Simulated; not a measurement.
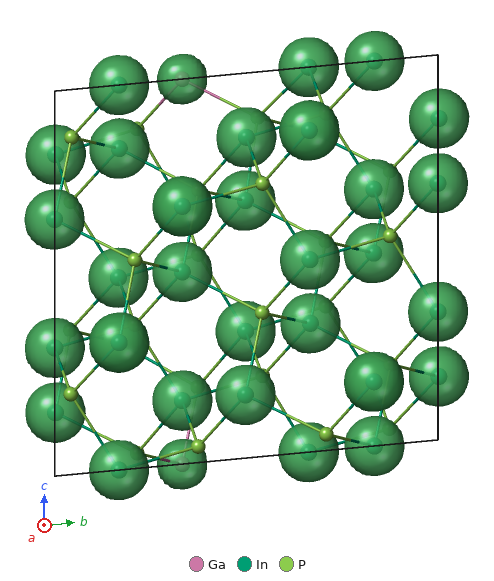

Figure. In₂₃GaP₂₄ (cell charge +1, with a compensating background) (cell with a defect). Isosurface of the valence charge density (pseudo) at 1 e/Å³ (green), seen along the a axis. Sticks mark near contacts.

The program warned that a starting moment wasn't kept; spin-polarised, but the moments vanished.

All numbers below come from DFT PBE, scalar-relativistic, plane waves, PAW.

The density is the valence pseudo-density of a PAW calculation; it isn't the true density close to the nuclei.

How is the density connected at this value?

At this value the density breaks into separate islands; it holds about 45 % of the electrons treated as valence (semicore included). It bridges none of the near contacts. It is pinched off along the sampled Ga–P (2.43 Å) and In–P (2.57 Å) contacts. On the grid the lowest density along these lines, outside the cores, is 0.47 e/Å³ (Ga–P, 2.43 Å) and 0.42 e/Å³ (In–P, 2.57 Å).

A run of the PBE relaxation behind this (48 atoms in its input) took 4.5 min of wall time on 4 threads of Arm Neoverse V1, with a peak memory of 3.7 GiB. The host was shared with other jobs. The program was a development build.
